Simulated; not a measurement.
**A series of single points on AlGa3N4**

System: AlGa3N4 (Pm, 8 atoms in the cell).
Method: DFT PBEsol, scalar-relativistic, plane waves, PAW, no spin polarisation.

The 5 runs differ only in the geometry, by a strain of the cell at fixed fractional positions. Against run 3, the strain is εxx = η and εyy = η. The structure derives from a Materials Project entry.

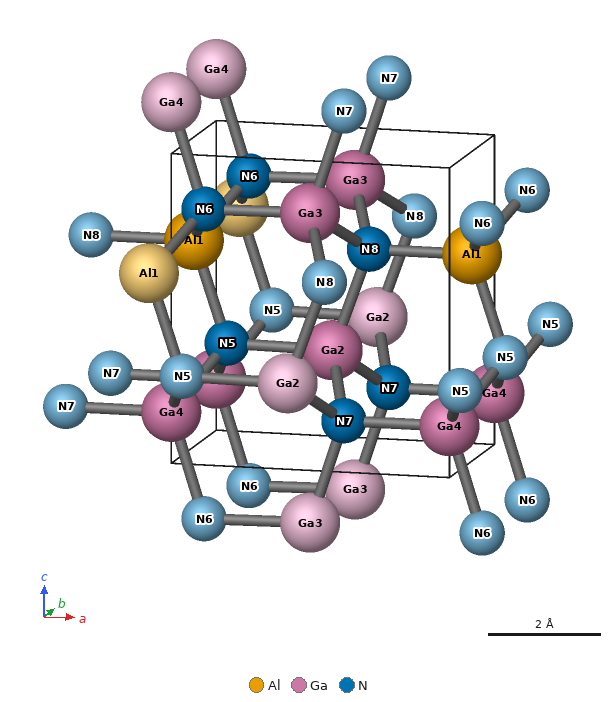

Figure 1. The structure of run 3 (ball-and-stick view of the cell of the calculation, seen slightly off an axis; neighbours outside the cell are drawn fainter; atoms are numbered from 1 in the order of the input). An atom can appear more than once, as a periodic image.

### Input of run 3
```yaml
crystal:
  lattice:
    - [5.1423511994, 0.0, 0.0001251478]
    - [0.0, 3.1649848006, 0.0]
    - [-0.0035856898, 0.0, 5.6428489618]
  atoms:
    - { symbol: Al, position: [0.0006034227, 0.5, 0.6673576245] }
    - { symbol: Ga, position: [0.499116703, 0.5, 0.3349195796] }
    - { symbol: Ga, position: [0.4990273845, 0.0, 0.8315570005] }
    - { symbol: Ga, position: [0.9998617813, 0.0, 0.1661805284] }
    - { symbol: "N", position: [0.1196687538, 0.5, 0.3400974154] }
    - { symbol: "N", position: [0.1176459792, 0.0, 0.8263760592] }
    - { symbol: "N", position: [0.6204436392, 0.0, 0.1662162869] }
    - { symbol: "N", position: [0.6312323464, 0.5, 0.6672965055] }
basis:
  ecutwfc: 420
kpoints:
  mp_grid: { grid: [6, 8, 6] }
hamiltonian:
  xc: pbesol
scf:
  occupations: { method: gaussian, width: 0.05 }
output:
  forces: true
  stress: true
  eigenvalues: true
```

Command:
```bash
dft run input.yaml --threads 2 --pin off --max-ram 5120MiB --backend cpu --events-out ev --progress --plain --runs-dir out
```

Lattice vectors (Å) and fractional positions of run 3:
```
   5.142351    0.000000    0.000125
   0.000000    3.164985    0.000000
  -0.003586    0.000000    5.642849
Al  0.000603  0.500000  0.667358
Ga  0.499117  0.500000  0.334920
Ga  0.499027  0.000000  0.831557
Ga  0.999862  0.000000  0.166181
N   0.119669  0.500000  0.340097
N   0.117646  0.000000  0.826376
N   0.620444  0.000000  0.166216
N   0.631232  0.500000  0.667297
```

Run 2 differs from it as follows:
```diff
-    - [5.1423511994, 0.0, 0.0001251478]
-    - [0.0, 3.1649848006, 0.0]
-    - [-0.0035856898, 0.0, 5.6428489618]
+    - [5.0652159314, 0.0, 0.0001251478]
+    - [0.0, 3.1175100286, 0.0]
+    - [-0.0035319045, 0.0, 5.6428489618]
```

### Results, with one run withheld

| run | strain parameter η (%) | free energy per atom, from the lowest run given (meV) | pressure (GPa) | gap on the mesh (eV) |
| --- | --- | --- | --- | --- |
| 1 | −3.0000 | 23.14 | 7.10 | 2.44 |
| 2 | −1.5000 | ? | ? | ? |
| 3 | 0.0000 | 0.00 | −5.20 | 2.11 |
| 4 | 1.5000 | 11.94 | −10.02 | 1.94 |
| 5 | 3.0000 | 37.04 | −14.09 | 1.76 |

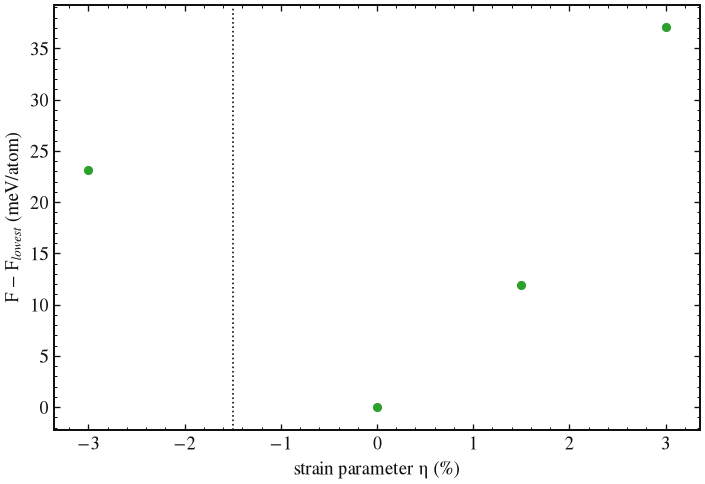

Figure 2. Free energy per atom of the runs given; the dotted line marks run 2.

Estimate the energy of run 2 from the others.

A quadratic polynomial in the coordinate, fitted to the 4 runs given, misses them by at most 0.55 meV per atom. With x = η − 0.3750, it reads F = 1.762 + 4.8413 x + 3.3053 x² (meV per atom). At run 2 it gives 4.30 meV per atom, and the run itself gives 3.06. The fit has its minimum at η = −0.3574 %. The gap on the mesh goes, without turning, from 2.44 eV in run 1 to 1.76 eV in run 5; run 2 has 2.28 eV. These are gaps of this functional on this mesh, which can miss the band edges; they aren't the measured gap.

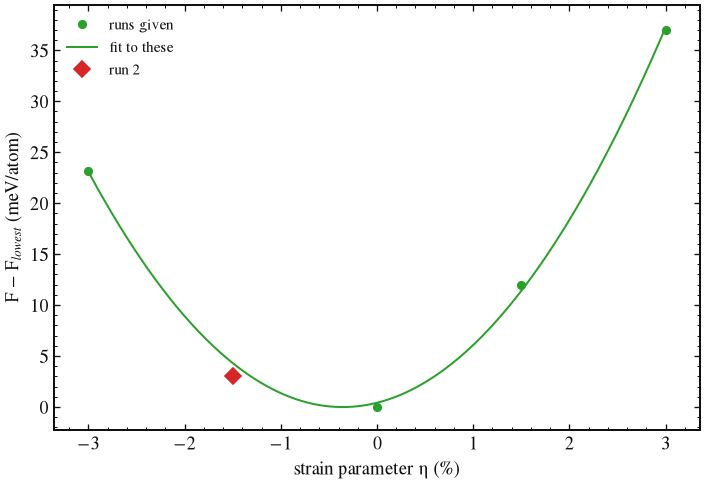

Figure 3. The fit and the withheld run.

### Output, shortened to warnings, some set-up lines, iterations and results (run 2)
```
Basis set: ecut = 420 eV, 1745 PW (Γ), exchange–correlation on 72×48×80 points (8 copies of the dense FFT grid, shifted against one another)
Symmetry: 2 space group operations
k-points: 100 of 288 (time reversal used)
Initial density: superposition of atomic densities (neutral atoms: chi_scale 0, normalization atom), corrected by the library's trained network
[...]
SCF iter   1: F=—  HF=-13274.384808 eV  |F-HF|=—  |Δ(HF+E_count)|=         —  Δρ=1.22e-2  dr2=1.31e-1  ethr=1.77e-3  ⟨swp⟩=6.2  Hψ=15638  notcnv=0  defer=4
SCF iter   2: F=—  HF=-13274.347584 eV  |F-HF|=—  |Δ(HF+E_count)|=   3.72e-2  Δρ=1.90e-3  dr2=3.39e-3  ethr=2.11e-4  ⟨swp⟩=2.0  Hψ=6057  notcnv=0  defer=309
SCF iter   3: F=—  HF=-13274.347036 eV  |F-HF|=—  |Δ(HF+E_count)|=   5.47e-4  Δρ=9.08e-4  dr2=7.33e-4  ethr=5.47e-6  ⟨swp⟩=2.7  Hψ=5996  notcnv=0  defer=209
SCF iter   4: F=—  HF=-13274.346972 eV  |F-HF|=—  |Δ(HF+E_count)|=   6.44e-5  Δρ=2.49e-4  dr2=5.17e-5  ethr=1.18e-6  ⟨swp⟩=3.0  Hψ=7021  notcnv=0  defer=209
SCF iter   5: F=—  HF=-13274.346892 eV  |F-HF|=—  |Δ(HF+E_count)|=   7.99e-5  Δρ=1.14e-4  dr2=9.76e-6  ethr=8.34e-8  ⟨swp⟩=2.0  Hψ=6669  notcnv=0  defer=209
SCF iter   6: F=—  HF=-13274.346894 eV  |F-HF|=—  |Δ(HF+E_count)|=   1.97e-6  Δρ=3.64e-5  dr2=1.37e-6  ethr=1.57e-8  ⟨swp⟩=2.8  Hψ=6928  notcnv=0  defer=209
SCF iter   7: F=-13274.346894 eV  HF=-13274.346894 eV  |F-HF|=6.84e-9  |Δ(HF+E_count)|=   2.27e-7  Δρ=1.05e-5  dr2=9.22e-8  ethr=1.61e-10  ⟨swp⟩=7.3  Hψ=17969  notcnv=0
SCF 1 converged in 7 iterations: F = -13274.346894 eV  dr2 = 9.22e-8
SCF converged after 7 iterations
Free energy (F): -13274.346894 eV
Harris-Foulkes:  -13274.346894 eV  (|F-HF|=6.84e-9)
Internal energy: -13274.346894 eV  (E = F + TS)
E sigma→0 (E₀):  -13274.346894 eV
Fermi energy:    10.252359 eV
--- Per-component energies (eV) ---
  E_band       = -17.889448
  E_kinetic    = 899.228079
  E_local      = -6621.006872  (includes V_loc(G=0)·N_el)
  E_nonlocal   = 1482.468331
  E_hartree    = 3032.870845
  E_xc         = -483.837116
  E_vxc        = -509.169294  (∫ρ·V_xc dr)
  E_paw        = -6805.975441  (= ΣΔE_a)
  E_vpaw       = -1335.141362  (= ΣTr[D̂ρ^β])
  E_aug_tail   = 0.000157  (compensation charges beyond the density's cutoff)
  E_ewald      = -4780.815345
  E_core_change = 2.720468  (= ΣΔE_core)
  E_smearing   = -0.000000  (= −TS)
  E_closure    = -0.000000  (closes the sum)
  Σ components = -13274.346894   (vs F -13274.346894, Δ=0.00e0)
--- Forces (eV/Å), atoms counted from 1 ---
  atom   1  Al     0.25232756     0.00000000    -0.29792406
  atom   2  Ga     0.25080598     0.00000000     0.31418080
  atom   3  Ga     0.22304891     0.00000000     0.32687507
  atom   4  Ga     0.22188749     0.00000000    -0.29981047
  atom   5  N     -0.25929179     0.00000000     0.37984010
  atom   6  N     -0.19854607     0.00000000     0.34925153
  atom   7  N     -0.22448091     0.00000000    -0.40171861
  atom   8  N     -0.26573210     0.00000000    -0.37068719
  max |Σ_I F_I| component: 1.91e-5 eV/Å
--- Stress (GPa, compression-positive) ---
        6.113340       0.000000      -0.047762
        0.000000       4.480901       0.000000
       -0.047745       0.000000      -9.202203
  P = ⅓ Tr σ = 0.4640 GPa (4.640 kbar)
```

Timing: 5 timed runs behind this (PBEsol single point; inputs of 8 atoms) took 11 to 14 s of wall time each (median 12 s), on 2 threads of AMD EPYC 7R43 (Zen 3). The hosts were shared with other jobs. The program was a development build.
